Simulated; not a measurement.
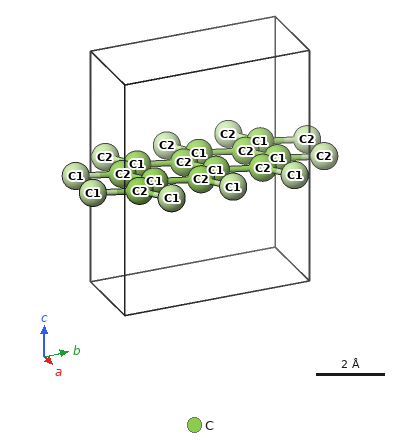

**Figure 1.** The structure (ball-and-stick view of the 2 × 3 repeat of the cell, with the vacuum cut short, seen slightly off an axis; neighbours outside the cell are drawn fainter; atoms are numbered from 1 in the order of the input).

**Run report: C, single-point calculation**

System: C (P6/mmm, 2 atoms in the cell).
Method: DFT r2SCAN, scalar-relativistic, plane waves, PAW, no spin polarisation.

The structure derives from a Materials Project entry. Figures and captions count atoms from 1; the log counts them from 0 in places.

Input:
```yaml
crystal:
  lattice:
    - [2.4561701622, 0.0, 0.0]
    - [-1.2280850811, 2.1271057565, 0.0]
    - [0.0, 0.0, 8.52380336]
  atoms:
    - { symbol: C, position: [0.3333333333, 0.6666666667, 0.0] }
    - { symbol: C, position: [0.6666666667, 0.3333333333, 0.0] }
basis:
  ecutwfc: 500
kpoints:
  mp_grid: { grid: [24, 24, 6] }
hamiltonian:
  xc: r2scan
scf:
  occupations: { method: gaussian, width: 0.15 }
output:
  forces: true
  stress: true
  eigenvalues: true
  write_density: true
  write_potential: true
  elf: true
  volumetric_format: npy
```

Hardware: 1 thread of Oxide Virtual Turin-like (Zen 5), 32 GiB of memory available, shared host.

Launch command:
```bash
dft run input.yaml --threads 1 --pin off --max-ram 2560MiB --backend cpu --events-out ev --progress --plain --runs-dir out
```

What the program printed:
```
Engine: dft, x86_64-unknown-linux-gnu
Pseudopotentials: kind: paw
Pseudopotential: C, paw, valence charge 4, recommended cutoff 500 eV (meta_gga), C.paw
Functional definition: r2SCAN
  parameter k0 = 0.174
  parameter k1 = 0.065
  parameter a1 = 4.9479
  exchange = r2scan_x(k0 = k0, k1 = k1, a1 = a1)
  correlation = r2scan_c
Crystal: 2 atoms, lattice volume = 44.533 Å³
Basis set: ecut = 500 eV, 1141 PW (Γ), exchange–correlation on 72×72×256 points (64 copies of the dense FFT grid, shifted against one another)
Bands: 8, of which v1, the nominal top of the filled ones, is band 4 counted from 1 (3 counted from 0)
Symmetry: 24 space group operations
Space group: P6/mmm (ITA 191), of the structure as read, at distance tolerance 3.5e-5 Å
k-points: 244 of 3456
Non-local potential: C, projectors of the file, l = 0: 2, l = 1: 2, l = 2: 1
PAW form: soft (Blöchl's): semilocal exchange-correlation on the pseudo side does not see the compensation charge
PAW frozen core: C, regenerated for the run's functional (the file was generated under x = pbe(κ = 0.804, μ = 0.2195149727645171), c = pbe(β = 0.06672455060314922))
PAW one-centre angular grid: C, 302 points (default); XC on 239 of its mesh's 2573 points in the sphere
Initial density: superposition of atomic densities (neutral atoms: chi_scale 0, normalization atom), corrected by the library's trained network
Initial wavefunctions: pseudopotential atomic-orbital guess
Functional: x = r2scan, c = r2scan; τ floored in thin density (d = 2e-4 eV/Å³)
SCF iter   1: F=—  HF=-503.261055 eV  |F-HF|=—  |Δ(HF+E_count)|=         —  Δρ=5.29e-3  dr2=3.76e-3  dr2_τ=4.15e-1  ethr=1.77e-3  ⟨swp⟩=5.8  Hψ=14323  notcnv=0
preconditioner: auto → none  [metal: Δε(μ)=0.000 eV  Ē_g=17.729 eV  σ=0.150 eV  W_gap=0.00  n_scr=4 (ndim 8)  ℏωp=15.7 eV  f_vac=0.574  D(μ)=0.05/eV (n_scr^D=0)  sad-step TF]
SCF iter   2: F=—  HF=-503.300348 eV  |F-HF|=—  |Δ(HF+E_count)|=   3.93e-2  Δρ=3.66e-3  dr2=1.87e-3  dr2_τ=7.62e-5  ethr=4.69e-5  ⟨swp⟩=2.0  Hψ=5836  notcnv=0
SCF iter   3: F=—  HF=-503.302195 eV  |F-HF|=—  |Δ(HF+E_count)|=   1.85e-3  Δρ=1.13e-3  dr2=3.40e-4  dr2_τ=5.13e-5  ethr=2.34e-5  ⟨swp⟩=2.7  Hψ=3462  notcnv=0
SCF iter   4: F=—  HF=-503.302179 eV  |F-HF|=—  |Δ(HF+E_count)|=   1.54e-5  Δρ=6.55e-4  dr2=8.97e-5  dr2_τ=4.00e-6  ethr=4.25e-6  ⟨swp⟩=1.7  Hψ=2424  notcnv=0
SCF iter   5: F=—  HF=-503.302233 eV  |F-HF|=—  |Δ(HF+E_count)|=   5.39e-5  Δρ=2.93e-4  dr2=1.57e-5  dr2_τ=1.44e-6  ethr=1.12e-6  ⟨swp⟩=2.1  Hψ=3075  notcnv=0
SCF iter   6: F=—  HF=-503.302238 eV  |F-HF|=—  |Δ(HF+E_count)|=   4.27e-6  Δρ=1.05e-4  dr2=2.03e-6  dr2_τ=6.27e-8  ethr=1.96e-7  ⟨swp⟩=1.9  Hψ=2448  notcnv=0
SCF iter   7: F=-503.302238 eV  HF=-503.302238 eV  |F-HF|=3.67e-9  |Δ(HF+E_count)|=   5.76e-7  Δρ=2.24e-5  dr2=9.02e-8  dr2_τ=3.10e-9  ethr=1.25e-9  ⟨swp⟩=10.1  Hψ=15978  notcnv=0
SCF 1 converged in 7 iterations: F = -503.302238 eV  dr2 = 9.02e-8
  greatest PAW one-centre occupation: 0.687 electrons in one spin orbital (limit 2), on the C atom at site 1 (counted from 0), in its partial waves of l = 0
```

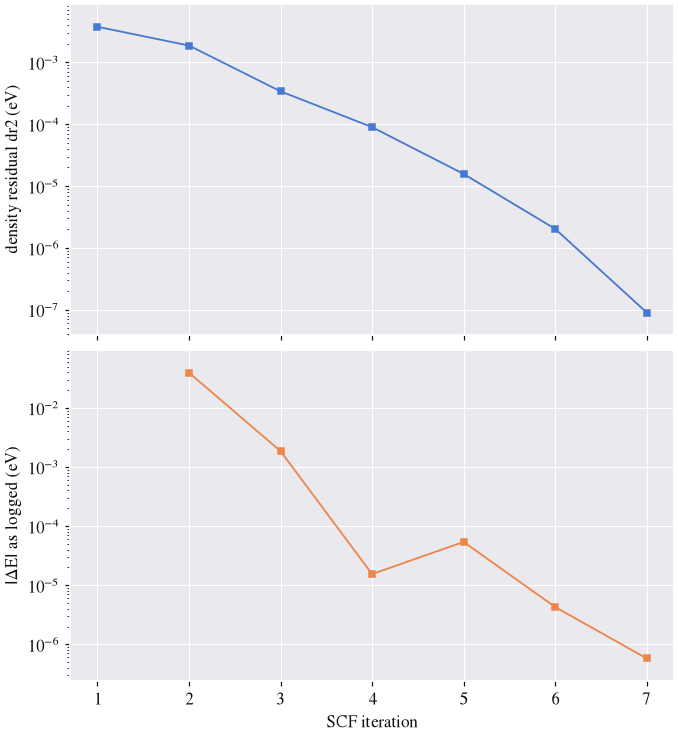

**Figure 2.** Convergence of the self-consistent field: density residual dr2 and size of the energy change against the SCF iteration. The residual falls at every step.

```
WARN: The output density's exchange-correlation potential varies sharply where the density is thin. Do not read a vacuum level from v_tot or v_xc, or from such a field of the output density. On a cell that repeats whose density bears no net charge and no dipole along the vacuum's axis use v_es (v_loc + v_h of the components); under efield.dipole_correction with no amplitude use v_es + v_field, which holds any external_charges[].barrier, or the levels of the report's work_function block, which leave it out; under a non-zero efield.amplitude the vacuum is tilted and has no level; on a cell that repeats and bears such a dipole with no correction it is tilted too, and efield.dipole_correction with no amplitude gives each side of its ramp a level where efield: is served; in a cell that repeats whose density bears a net charge (total_charge, or a fill off its count) it is curved and has none; of a slab under crystal.periodic whose density bears no net charge use v_es, which has a level on each side, short of where the two are joined; of another it falls or rises all the way out and has none; of a slab beside external_charges read slab_vacuum_level instead, which it has where they leave it neutral. The grid or the basis barely resolves most such structure, and the values can differ between equally converged runs; as a rule a tighter scf.convergence.dr2_threshold does not remove it. Where the density itself ripples (under the LDA too) a higher basis.ecutwfc lessens it. The files hold the spikes' plane waves up to the density's cutoff. Files: v_tot_of_output_density and the like, and their columns of v_z.tsv (output.write_potential); v_xc_of_output_density and the like, and their columns of v_comp_z.tsv (output.write_potential_components). Measured: with its Gaussian average of σ = 0.25 Å subtracted twice, the exchange-correlation potential is over 0.1 eV at 1118 of the grid points where the equally averaged density (valence and model cores) is under 1e-3 e/Å³, and 1.45 eV at the most among them, at an averaged density of 3.4e-6 e/Å³. The input density's (outcome.potential() and, of a run that writes arrays, v_tot and v_xc) is over 0.1 eV, so measured, at 1080 points of its own thin density, 1.60 eV at the most. See output.write_potential in the manual, Limitations
SCF converged after 7 iterations
Free energy (F): -503.302238 eV
Harris-Foulkes:  -503.302238 eV  (|F-HF|=3.67e-9)
Internal energy: -503.301650 eV  (E = F + TS)
E sigma→0 (E₀):  -503.301944 eV
Entropy (-TS):   -0.000588 eV (-0.294 meV/atom)
Fermi energy:    0.207450 eV
--- Per-component energies (eV) ---
  E_band       = -76.679297
  E_kinetic    = 181.715028
  E_local      = -1204.838448  (includes V_loc(G=0)·N_el)
  E_nonlocal   = 53.891232
  E_hartree    = 514.725090
  E_xc         = -94.349269
  E_vxc        = -130.813404  (∫ρ·V_xc dr)
  E_paw        = -201.760002  (= ΣΔE_a)
  E_vpaw       = -13.510585  (= ΣTr[D̂ρ^β])
  E_aug_tail   = 0.000011  (compensation charges beyond the density's cutoff)
  E_vtau       = 7.421478  (kinetic-family band-sum trace: ∫τ·v_τ [+ j·A + Jᵃ·Aᵃ] dr)
  E_ewald      = 247.364256
  E_core_change = -0.049547  (= ΣΔE_core)
  E_smearing   = -0.000588  (= −TS)
  E_closure    = 0.000000  (closes the sum)
  Σ components = -503.302238   (vs F -503.302238, Δ=0.00e0)
--- Forces (eV/Å), atoms counted from 1 ---
  atom   1  C      0.00000000    -0.00000000     0.00000000
  atom   2  C      0.00000000     0.00000000     0.00000000
  max |Σ_I F_I| component: 7.40e-17 eV/Å
--- Stress (GPa, compression-positive) ---
       -0.068296       0.000000       0.000000
       -0.000000      -0.068296       0.000000
        0.000000       0.000000      -0.000163
  P = ⅓ Tr σ = -0.0456 GPa (-0.456 kbar)
--- Band table (eV; the first three rows and the last of 244) ---
  k-point 0: bands = ["-20.6671", "-7.9422", "-3.0553", "-3.0553", "3.5695", "6.0178", "7.4971", "8.9477"]
  k-point 1: bands = ["-20.6672", "-7.9423", "-3.0554", "-3.0554", "3.6578", "5.5903", "8.0441", "8.9476"]
  k-point 2: bands = ["-20.6672", "-7.9424", "-3.0554", "-3.0554", "3.9202", "4.9262", "8.9476", "8.9476"]
  k-point 243: bands = ["-13.3367", "-13.3367", "-10.9875", "0.2074", "0.2074", "11.3117", "13.8990", "13.8990"]
```

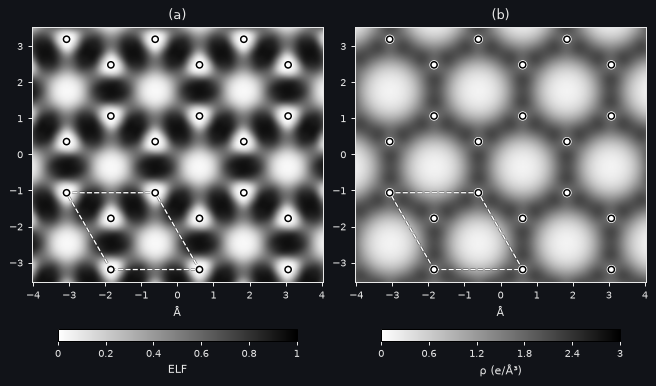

**Figure 3.** (a) electron localisation function; (b) valence electron density on the (001) plane of the conventional cell. Circles mark the nuclei in the plane (C). Atoms in the plane: C. Away from the nuclei the density in this plane falls to 0.15 e/Å³ at its lowest. The plotted fields are those of the smooth pseudo-waves, so they aren't physical inside the PAW spheres.

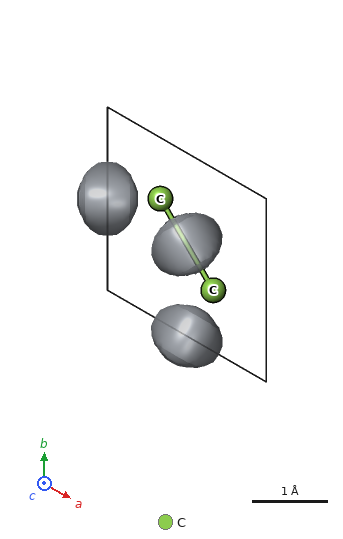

**Figure 4.** Isosurface of the ELF at 0.7 (grey), seen along the c axis. Only the valence region is drawn (cores and ρ < 0.01 e/Å³ removed). Sticks mark near contacts. The outline is the cell set on symmetry axes. Profiles from the grid: C–C (1.42 Å): the ELF peaks at about 0.95 between the atoms, which marks localised, shared-pair bonding.

Summary:

```tsv
quantity	value
outcome	converged
space group (tolerance 0.01 Å)	P6/mmm (191)
electrons treated	8
free energy	−503.3022 eV
Fermi energy	0.207 eV
gap on the k-point mesh	none (metallic)
pressure	−0.05 GPa
largest force (length of the vector)	under 0.001 eV/Å
wall time	7.8 s
peak memory	0.51 GiB
```

Remarks:

The program warns: the exchange-correlation potential is rough where the density is thin.
